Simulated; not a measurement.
**WSe$_{2}$: single-point calculation**

System: WSe$_{2}$ (P-6m2, 3 atoms in the cell).
Method: DFT, r2SCAN, plane waves, PAW, no spin polarisation.

The structure derives from a Materials Project entry. Some settings of this run were made unusual or wrong on purpose. Figures and captions count atoms from 1; the log counts them from 0 in places.

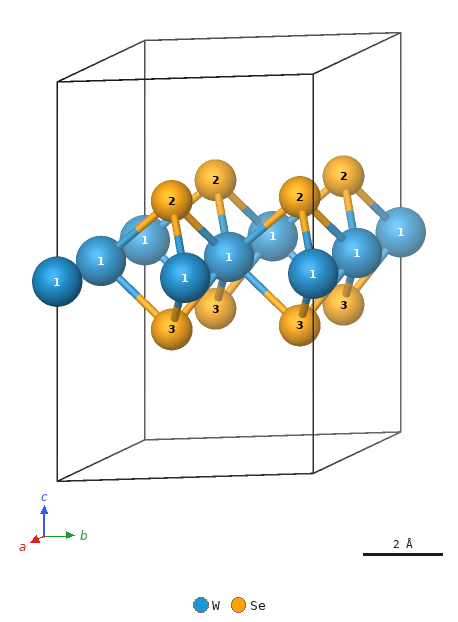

Figure 1. The input geometry (ball-and-stick view of the 2 × 2 repeat of the cell, with the vacuum cut short, seen slightly off an axis; atoms are numbered from 1 in the order of the input).

Input file
```yaml
crystal:
  lattice:
    - [3.314363606, 0.0, 0.0]
    - [-1.657181803, 2.8703230802, 0.0]
    - [0.0, 0.0, 16.6586759938]
  atoms:
    - { symbol: W, position: [0.0, 0.0, 0.0] }
    - { symbol: Se, position: [0.3333333333, 0.6666666667, 0.0997031696] }
    - { symbol: Se, position: [0.3333333333, 0.6666666667, 0.9002968304] }
basis:
  ecutwfc: 500
kpoints:
  mp_grid: { grid: [12, 12, 2] }
hamiltonian:
  xc: r2scan
scf:
  occupations: { method: gaussian, width: 0.05 }
  convergence: { dr2_threshold: 1.0e-16 }
  max_iter: 50
output:
  forces: true
  eigenvalues: true
  stress: true
```

Launch command:
```bash
dft run input.yaml --threads 1 --pin off --max-ram 2560MiB --backend cpu --events-out ev --progress --plain --runs-dir out
```

What the program printed
```
Engine: dft, x86_64-unknown-linux-gnu
Pseudopotentials: kind: paw
Pseudopotential: W, paw, valence charge 14, recommended cutoff 500 eV (meta_gga), W.paw
Pseudopotential: Se, paw, valence charge 16, recommended cutoff 500 eV (meta_gga), Se.paw
Functional definition: r2SCAN
  parameter k0 = 0.174
  parameter k1 = 0.065
  parameter a1 = 4.9479
  exchange = r2scan_x(k0 = k0, k1 = k1, a1 = a1)
  correlation = r2scan_c
Crystal: 3 atoms, lattice volume = 158.479 Å³
Basis set: ecut = 500 eV, 3961 PW (Γ), exchange–correlation on 100×100×500 points (64 copies of the dense FFT grid, shifted against one another)
Bands: 28, of which v1, the nominal top of the filled ones, is band 23 counted from 1 (22 counted from 0)
Symmetry: 12 space group operations
Space group: P-6m2 (ITA 187), of the structure as read, at distance tolerance 5.4e-5 Å
k-points: 38 of 288 (time reversal used)
Non-local potential: W, projectors of the file, l = 0: 3, l = 1: 2, l = 2: 2, l = 3: 1
Non-local potential: Se, projectors of the file, l = 0: 2, l = 1: 2, l = 2: 3, l = 3: 1
PAW form: soft (Blöchl's): semilocal exchange-correlation on the pseudo side does not see the compensation charge
PAW frozen core: W, regenerated for the run's functional (the file was generated under x = pbe(κ = 0.804, μ = 0.2195149727645171), c = pbe(β = 0.06672455060314922))
PAW frozen core: Se, regenerated for the run's functional (the file was generated under x = pbe(κ = 0.804, μ = 0.2195149727645171), c = pbe(β = 0.06672455060314922))
PAW one-centre angular grid: W, 590 points (default); XC on 160 Gauss nodes
PAW one-centre angular grid: Se, 590 points (default); XC on 160 Gauss nodes
Initial density: superposition of atomic densities (neutral atoms: chi_scale 0, normalization atom), corrected by the library's trained network
Initial wavefunctions: pseudopotential atomic-orbital guess
Functional: x = r2scan, c = r2scan; τ floored in thin density (d = 2e-4 eV/Å³)
SCF iter   1: F=—  HF=-21355.278811 eV  |F-HF|=—  |Δ(HF+E_count)|=         —  Δρ=3.49e-3  dr2=1.01e-2  dr2_τ=4.42e-2  ethr=1.77e-3  ⟨swp⟩=8.5  Hψ=5088  notcnv=0
preconditioner: auto → none  [insulator: Δε(μ)=1.634 eV  Ē_g=9.293 eV  σ=0.050 eV  W_gap=1.00  n_scr=16 (ndim 8)  ℏωp=12.5 eV  f_vac=0.602  D(μ)=0.00/eV (n_scr^D=0)  ε∞_Penn≈2.8]
SCF iter   2: F=—  HF=-21355.339896 eV  |F-HF|=—  |Δ(HF+E_count)|=   6.11e-2  Δρ=2.40e-3  dr2=1.20e-2  dr2_τ=1.00e-3  ethr=2.20e-5  ⟨swp⟩=3.0  Hψ=2707  notcnv=0  defer=38
SCF iter   3: F=—  HF=-21355.343169 eV  |F-HF|=—  |Δ(HF+E_count)|=   3.27e-3  Δρ=2.06e-3  dr2=1.62e-2  dr2_τ=6.82e-4  ethr=2.20e-5  ⟨swp⟩=2.1  Hψ=1446  notcnv=0  defer=38
SCF iter   4: F=—  HF=-21355.342876 eV  |F-HF|=—  |Δ(HF+E_count)|=   2.93e-4  Δρ=6.32e-4  dr2=3.95e-4  dr2_τ=4.56e-5  ethr=2.20e-5  ⟨swp⟩=2.0  Hψ=1444  notcnv=0  defer=38
SCF iter   5: F=—  HF=-21355.343361 eV  |F-HF|=—  |Δ(HF+E_count)|=   4.85e-4  Δρ=1.67e-4  dr2=3.19e-5  dr2_τ=1.67e-6  ethr=8.60e-7  ⟨swp⟩=3.3  Hψ=2220  notcnv=0
automatic band count: iteration 5 solves 27 bands in place of 28: the levels show a gap, and the empty bands left out lie too high to hold charge; the band table lists the bands solved (type scf.n_extra_bands for more)
SCF iter   6: F=—  HF=-21355.343398 eV  |F-HF|=—  |Δ(HF+E_count)|=   3.69e-5  Δρ=3.19e-5  dr2=9.64e-7  dr2_τ=4.80e-8  ethr=6.94e-8  ⟨swp⟩=2.2  Hψ=1480  notcnv=0
SCF iter   7: F=—  HF=-21355.343403 eV  |F-HF|=—  |Δ(HF+E_count)|=   4.79e-6  Δρ=7.87e-6  dr2=5.51e-8  dr2_τ=2.06e-8  ethr=2.10e-9  ⟨swp⟩=3.0  Hψ=1773  notcnv=0
SCF iter   8: F=—  HF=-21355.343404 eV  |F-HF|=—  |Δ(HF+E_count)|=   1.27e-6  Δρ=2.35e-6  dr2=1.59e-8  dr2_τ=3.99e-10  ethr=1.20e-10  ⟨swp⟩=3.2  Hψ=1893  notcnv=0
SCF iter   9: F=—  HF=-21355.343404 eV  |F-HF|=—  |Δ(HF+E_count)|=   7.43e-9  Δρ=2.62e-7  dr2=7.44e-11  dr2_τ=1.01e-11  ethr=3.46e-11  ⟨swp⟩=2.2  Hψ=1374  notcnv=0
SCF iter  10: F=—  HF=-21355.343404 eV  |F-HF|=—  |Δ(HF+E_count)|=  2.26e-10  Δρ=5.77e-8  dr2=5.60e-12  dr2_τ=2.26e-13  ethr=1.62e-13 (applied; sched 1.00e-12)  ⟨swp⟩=3.0  Hψ=1867  notcnv=0
SCF iter  11: F=—  HF=-21355.343404 eV  |F-HF|=—  |Δ(HF+E_count)|=  4.37e-11  Δρ=1.04e-8  dr2=1.69e-13  dr2_τ=1.53e-14  ethr=1.22e-14 (applied; sched 1.00e-12)  ⟨swp⟩=3.1  Hψ=1899  notcnv=0
SCF iter  12: F=—  HF=-21355.343404 eV  |F-HF|=—  |Δ(HF+E_count)|=  2.91e-11  Δρ=2.58e-9  dr2=2.33e-14  dr2_τ=8.48e-16  ethr=3.67e-16 (applied; sched 1.00e-12)  ⟨swp⟩=3.2  Hψ=2319  notcnv=0
SCF iter  13: F=—  HF=-21355.343404 eV  |F-HF|=—  |Δ(HF+E_count)|=  1.46e-11  Δρ=8.11e-10  dr2=2.89e-15  dr2_τ=1.26e-16  ethr=5.07e-17 (applied; sched 1.00e-12)  ⟨swp⟩=2.5  Hψ=1584  notcnv=0
SCF iter  14: F=-21355.343404 eV  HF=-21355.343404 eV  |F-HF|=3.27e-11  |Δ(HF+E_count)|=  1.46e-11  Δρ=1.29e-10  dr2=6.64e-17  dr2_τ=2.21e-18  ethr=1.00e-12  ⟨swp⟩=2.1  Hψ=3158  notcnv=0
SCF 1 converged in 14 iterations: F = -21355.343404 eV  dr2 = 6.64e-17
  greatest PAW one-centre occupation: 1.000 electrons in one spin orbital (limit 2), on the Se atom at site 1 (counted from 0), in its partial waves of l = 2
```

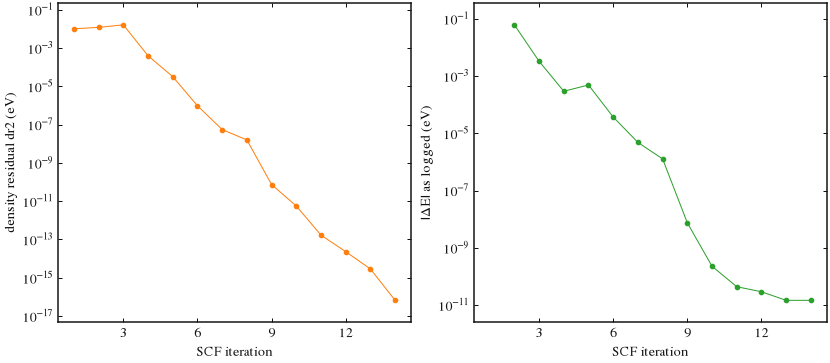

Figure 2. Convergence of the self-consistent field: density residual dr2 and size of the energy change against the SCF iteration. The residual falls almost steadily, with no more than small rises.

```
SCF converged after 14 iterations
Free energy (F): -21355.343404 eV
Harris-Foulkes:  -21355.343404 eV  (|F-HF|=3.27e-11)
Internal energy: -21355.343404 eV  (E = F + TS)
E sigma→0 (E₀):  -21355.343404 eV
Fermi energy:    2.314627 eV
--- Per-component energies (eV) ---
  E_band       = -1386.682809
  E_kinetic    = 689.760727
  E_local      = -32149.012498  (includes V_loc(G=0)·N_el)
  E_nonlocal   = -1188.314488
  E_hartree    = 15714.799181
  E_xc         = -446.135948
  E_vxc        = -472.305858  (∫ρ·V_xc dr)
  E_paw        = -12443.733473  (= ΣΔE_a)
  E_vpaw       = 279.582651  (= ΣTr[D̂ρ^β])
  E_aug_tail   = -0.000481  (compensation charges beyond the density's cutoff)
  E_vtau       = 24.008776  (kinetic-family band-sum trace: ∫τ·v_τ [+ j·A + Jᵃ·Aᵃ] dr)
  E_ewald      = 8471.411065
  E_core_change = -4.117489  (= ΣΔE_core)
  E_smearing   = -0.000000  (= −TS)
  E_closure    = 0.000000  (closes the sum)
  Σ components = -21355.343404   (vs F -21355.343404, Δ=0.00e0)
--- Forces (eV/Å), atoms counted from 1 ---
  atom   1  W     -0.00000000    -0.00000000     0.00000000
  atom   2  Se     0.00000000     0.00000000     0.00015777
  atom   3  Se    -0.00000000     0.00000000    -0.00015777
  max |Σ_I F_I| component: 3.47e-17 eV/Å
--- Stress (GPa, compression-positive) ---
        0.000285      -0.000000       0.000000
        0.000000       0.000285       0.000000
        0.000000       0.000000       0.000547
  P = ⅓ Tr σ = 0.0004 GPa (0.004 kbar)
--- Band table (eV; the first three rows and the last of 38) ---
  k-point 0: bands = ["-74.4261", "-46.8854", "-46.8854", "-46.8846", "-46.8846", "-46.8515", "-46.8515", "-46.8500", "-46.8500", "-46.8364", "-46.8338", "-38.0508", "-37.9449", "-37.9449", "-13.8948", "-12.5314", "-4.9142", "-1.0545", "-1.0545", "-0.7334", "0.1166", "0.1166", "1.2335", "4.5850", "4.5850", "4.7646", "4.7646"]
  k-point 1: bands = ["-74.4261", "-46.8854", "-46.8854", "-46.8846", "-46.8846", "-46.8515", "-46.8515", "-46.8500", "-46.8500", "-46.8364", "-46.8338", "-38.0508", "-37.9449", "-37.9449", "-13.8948", "-12.5314", "-4.9142", "-1.0545", "-1.0545", "-0.7334", "0.1166", "0.1166", "1.2335", "4.5850", "4.5850", "4.7646", "4.7646"]
  k-point 2: bands = ["-74.4254", "-46.8853", "-46.8851", "-46.8847", "-46.8843", "-46.8515", "-46.8515", "-46.8502", "-46.8500", "-46.8363", "-46.8336", "-38.0474", "-37.9608", "-37.9486", "-13.7881", "-12.4795", "-4.7791", "-1.3664", "-1.0111", "-0.9532", "-0.0623", "0.1913", "1.1895", "4.3727", "4.3885", "4.6278", "4.7729"]
  k-point 37: bands = ["-74.4144", "-46.8837", "-46.8822", "-46.8820", "-46.8818", "-46.8536", "-46.8524", "-46.8512", "-46.8512", "-46.8342", "-46.8312", "-38.1202", "-38.0926", "-37.9944", "-11.5745", "-11.4203", "-4.0700", "-3.9661", "-3.0227", "-2.4448", "-1.9248", "-0.9584", "1.4925", "3.1367", "4.6103", "5.2147", "6.7313"]
```

What the run reported

- outcome: converged
- space group (tolerance 0.01 Å): P-6m2 (187)
- electrons treated: 46
- free energy: −21355.3434 eV
- Fermi energy: 2.315 eV
- gap on the k-point mesh: 1.64 eV
- pressure: 0.00 GPa
- largest force (length of the vector): under 0.001 eV/Å
- hardware: 1 thread of Intel Xeon @ 2.50GHz (Skylake/Cascade Lake), 189 GiB of memory available, shared host
- wall time: 85 s
- peak memory: 0.74 GiB

Remarks

The input was spoiled on purpose: an extremely tight threshold (`scf.convergence.dr2_threshold`). The threshold was met all the same, at the cost of more iterations.
